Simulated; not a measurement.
**Run report: Ni8H2O, geometry relaxation (part 1 of 3)**

Ni8H2O (slab, 11 atoms in the cell), computed with DFT PBE+D3(BJ), scalar-relativistic, plane waves, PAW, spin-polarised.

The structure derives from an entry of the Crystallography Open Database. The input holds or restrains some coordinates. Figures and captions count atoms from 1; the log counts them from 0 in places.

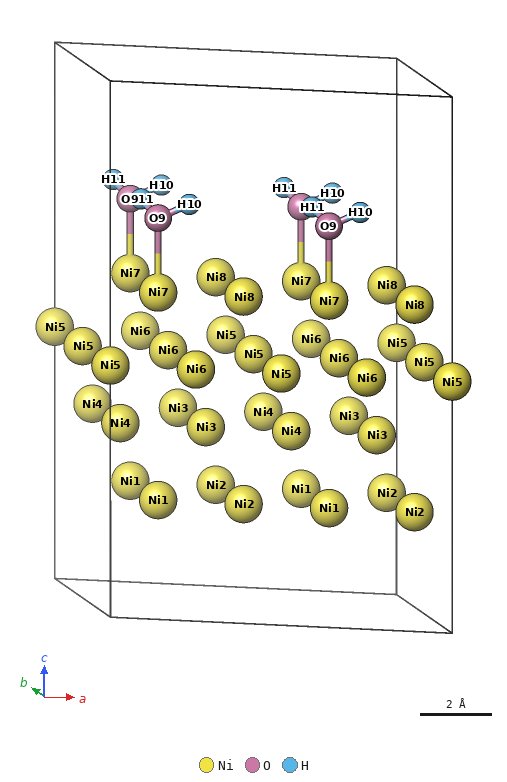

The input geometry (ball-and-stick view of the 2 × 2 repeat of the cell, with the vacuum cut short, seen slightly off an axis; atoms are numbered from 1 in the order of the input). An atom can appear more than once, as a periodic image.

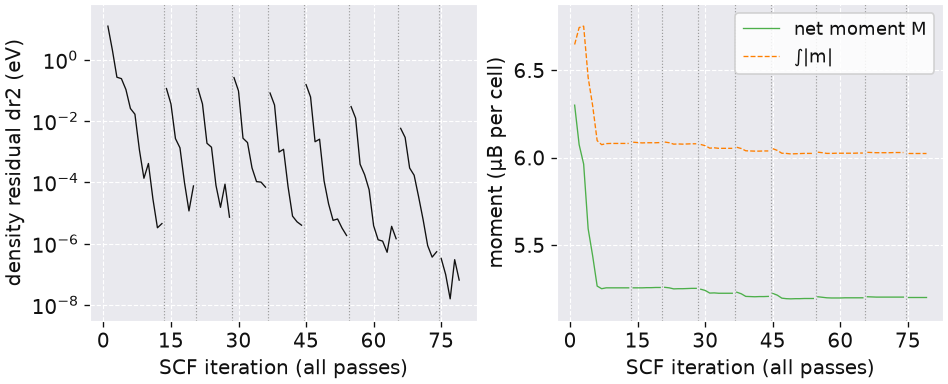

Convergence of the self-consistent field: density residual dr2 and magnetic moment against the SCF iteration. The dotted lines part the SCF passes of the relaxation: geometry steps, rejected trials and re-solves on a re-selected basis. The 9 passes take 5 to 13 iterations each, 79 in all. The net moment goes from 6.3 to 5.2 μB per cell.

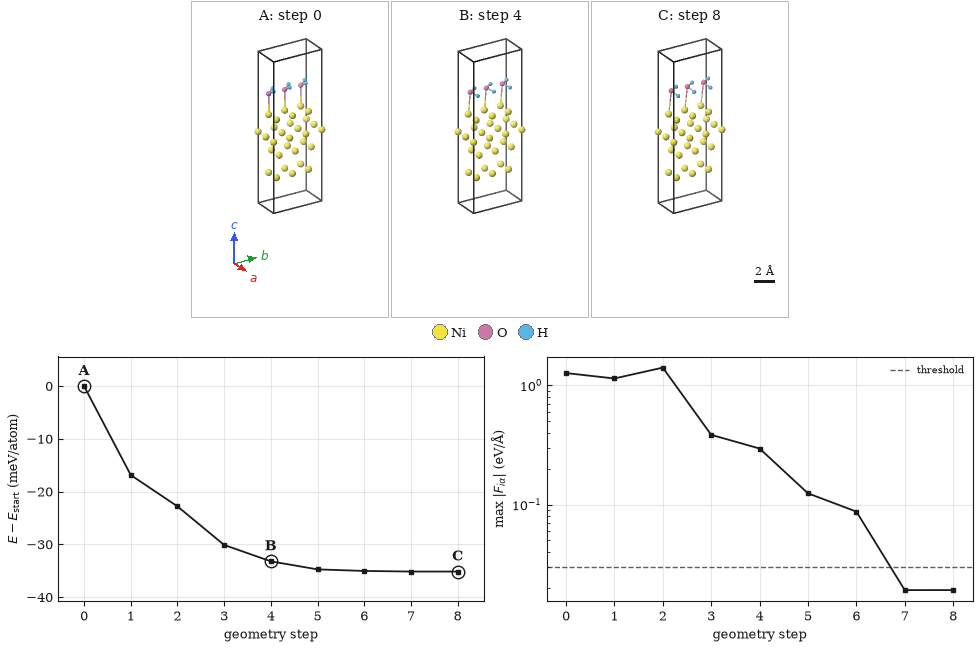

Frames of the restrained relaxation (ball-and-stick view of the 1 × 3 repeat of the cell, with the vacuum cut short, seen slightly off an axis) above the curves, on which the letters mark them (the first geometry is step 0 here and step 1 in the log).

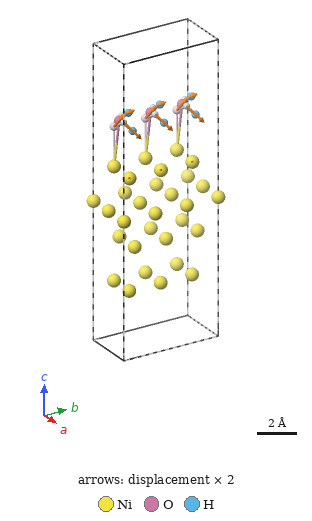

Start (faint) and end (solid) with the displacements as orange arrows, magnified 2 times (ball-and-stick view of the 1 × 3 repeat of the cell, with the vacuum cut short, seen slightly off an axis). The atom that moves furthest is H10 (0.64 Å). By element the largest moves are H 0.64 Å, O 0.48 Å, Ni 0.05 Å. The lattice vectors keep their values. Among the contacts that change: Ni7–O9 2.160 → 2.499 Å, O9–H11 0.962 → 1.003 Å, O9–H10 0.962 → 0.985 Å. Among the angles that change: Ni7–O9–H10 113.3° → 72.6°, Ni7–O9–H11 113.3° → 101.1°. Over 8 geometry steps the energy falls by 35.1 meV per atom. The largest force component goes from 1.3 to 0.019 eV/Å. (Atoms are counted from 1 in the order of the input.)

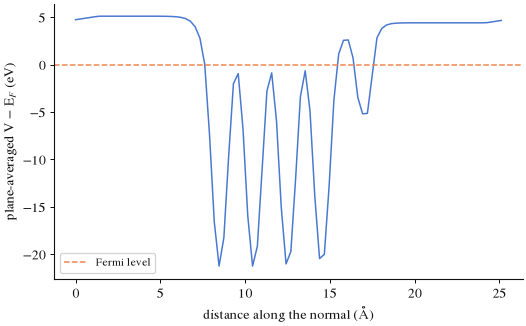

Plane average of the electrostatic potential energy of an electron across the cell, from the Fermi level. The vacuum level lies 4.41 eV above the Fermi level on the upper side and 5.11 eV on the lower.

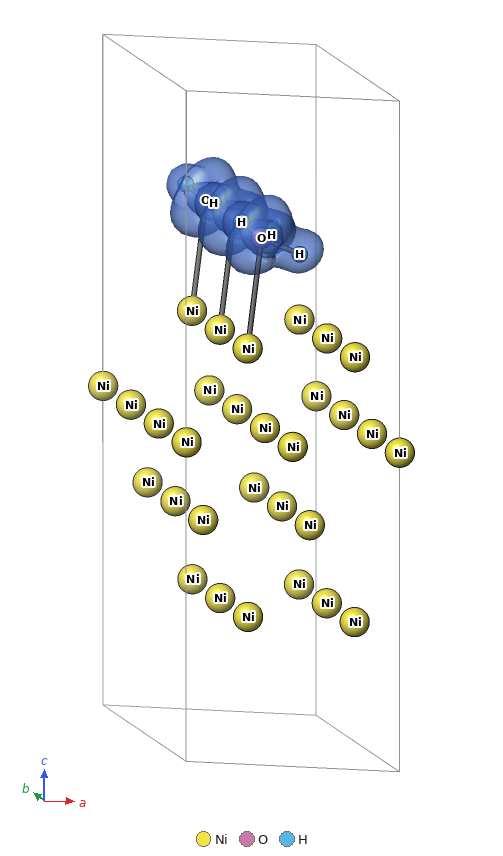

Isosurface of the electron localisation function at 0.75 (blue), seen slightly off an axis. Core shells and regions of very low density are left out. Sticks mark near contacts. Profiles from the grid: O–H (0.99 Å): the ELF climbs to about 1 towards the hydrogen, as it does in any bond to H; a covalent bond by its length. The fields are those of the smooth PAW valence density.

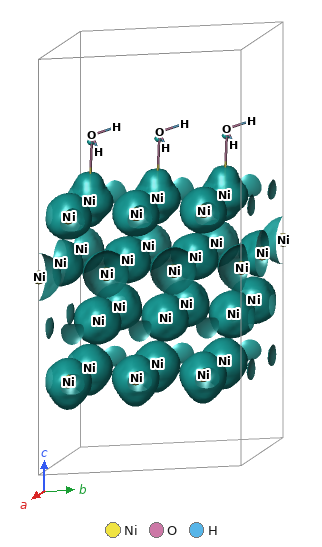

Isosurface of the spin density at +0.03 e/Å³ (teal), seen slightly off an axis. Sticks mark near contacts. The cell of the calculation (11 atoms) carries 5.2 μB net.

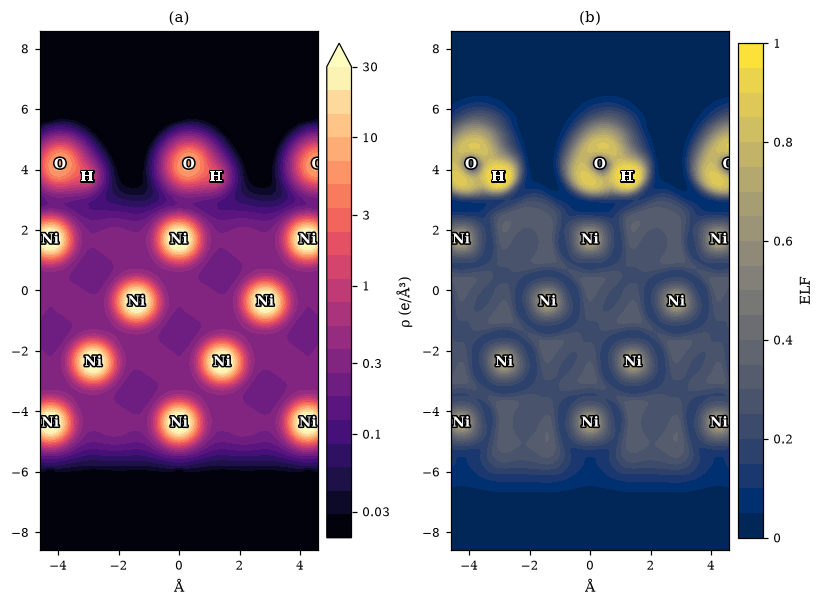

(a) valence electron density; (b) ELF on the (11̄0) plane of the calculation cell, a cut from vacuum to vacuum. The section cuts through Ni, O and H sites. O–H (0.99 Å): the density is about 3.7 e/Å³ at the midpoint; the ELF climbs to about 1 towards the hydrogen (a covalent bond by its length). The density dies away to nearly zero in the vacuum. The strong features right at Ni lie inside the PAW spheres (semicore, d or f shells) and say nothing about bonding.

The input and output of the run follow.

Input:
```yaml
crystal:
  lattice:
    - [4.9188979732, 0.0, 0.0]
    - [-1.2297244933, 2.1299453017, 0.0]
    - [0.0, 0.0, 25.4043950656]
  atoms:
    - { symbol: Ni, position: [0.3333333333, 0.3333333333, 0.3345877742], spin: 0.77 }
    - { symbol: Ni, position: [0.8333333333, 0.3333333333, 0.3345877742], spin: 0.77 }
    - { symbol: Ni, position: [0.6666666667, 0.6666666667, 0.4136343992], spin: 0.77 }
    - { symbol: Ni, position: [0.1666666667, 0.6666666667, 0.4136343992], spin: 0.77 }
    - { symbol: Ni, position: [0.0, 0.0, 0.4926810241], spin: 0.77 }
    - { symbol: Ni, position: [0.5, 0.0, 0.4926810241], spin: 0.77 }
    - { symbol: Ni, position: [0.3333333333, 0.3333333333, 0.571727649], spin: 0.77 }
    - { symbol: Ni, position: [0.8333333333, 0.3333333333, 0.571727649], spin: 0.77 }
    - { symbol: O, position: [0.3333333333, 0.3333333333, 0.6567523069] }
    - { symbol: H, position: [0.5344189425, 0.4469000411, 0.6717103486] }
    - { symbol: H, position: [0.2809485953, 0.6284156333, 0.6717103486] }
basis:
  ecutwfc: 420
kpoints:
  mp_grid: { grid: [7, 13, 1] }
hamiltonian:
  xc: pbe
  dispersion: d3bj
scf:
  occupations: { method: gaussian, width: 0.1 }
output:
  forces: true
  eigenvalues: true
  populations: true
  write_density: true
  write_potential: true
  elf: true
  volumetric_format: npy
magnetization:
  spin_polarized: true
relax:
  adjacent_minimum: "off"
  f_tol: 0.03
  max_steps: 70
  constraints: [{ sites: [0, 1, 2, 3] }]
efield:
  axis: 3
  dipole_correction: true
```

Command:
```bash
dft run input.yaml --threads 8 --pin off --max-ram 22528MiB --backend cpu --events-out ev --progress --plain --runs-dir out
```

Log:
```
Engine: dft, aarch64-unknown-linux-gnu
Pseudopotentials: kind: paw
Pseudopotential: Ni, paw, valence charge 18, recommended cutoff 420 eV (normal), Ni.paw
Pseudopotential: O, paw, valence charge 6, recommended cutoff 420 eV (normal), O.paw
Pseudopotential: H, paw, valence charge 1, recommended cutoff 420 eV (normal), H.paw
Functional definition: PBE
  parameter kappa = 0.804
  parameter beta = 0.06672455060314922
  exchange = pbe_x(kappa = kappa, mu = beta*pi^2/3)
  correlation = pbe_c(beta = beta)
Crystal: 11 atoms, lattice volume = 266.161 Å³
Basis set: ecut = 420 eV, 5159 PW (Γ), exchange–correlation on 72×36×360 points (8 copies of the dense FFT grid, shifted against one another)
Bands: 95, of which v1, the nominal top of the filled ones, is band 76 counted from 1 (75 counted from 0)
Symmetry: 1 space group operations
k-points: 46 of 91 (time reversal used)
Non-local potential: Ni, projectors of the file, l = 0: 3, l = 1: 2, l = 2: 3, l = 3: 1
Non-local potential: O, projectors of the file, l = 0: 2, l = 1: 2, l = 2: 1
Non-local potential: H, projectors of the file, l = 0: 2, l = 1: 1
PAW form: soft (Blöchl's): semilocal exchange-correlation on the pseudo side does not see the compensation charge
PAW one-centre angular grid: Ni, 590 points (default); XC on 64 Gauss nodes
PAW one-centre angular grid: O, 110 points (default); XC on 64 Gauss nodes
PAW one-centre angular grid: H, 110 points (default); XC on 64 Gauss nodes
Initial density: superposition of atomic densities (neutral atoms: chi_scale 0, normalization atom)
Starting moments: Σ|m| = 6.16 μB on 8 of 11 sites
Initial wavefunctions: pseudopotential atomic-orbital guess
Functional: x = pbe(κ = 0.804, μ = 0.2195149727645171), c = pbe(β = 0.06672455060314922)
```

The PBE+D3(BJ) relaxation behind this (11 atoms in its input) needed 14 min of wall time on 8 threads of Arm Neoverse N1, with a peak memory of 2.5 GiB. The host was shared, and the program was a development build.
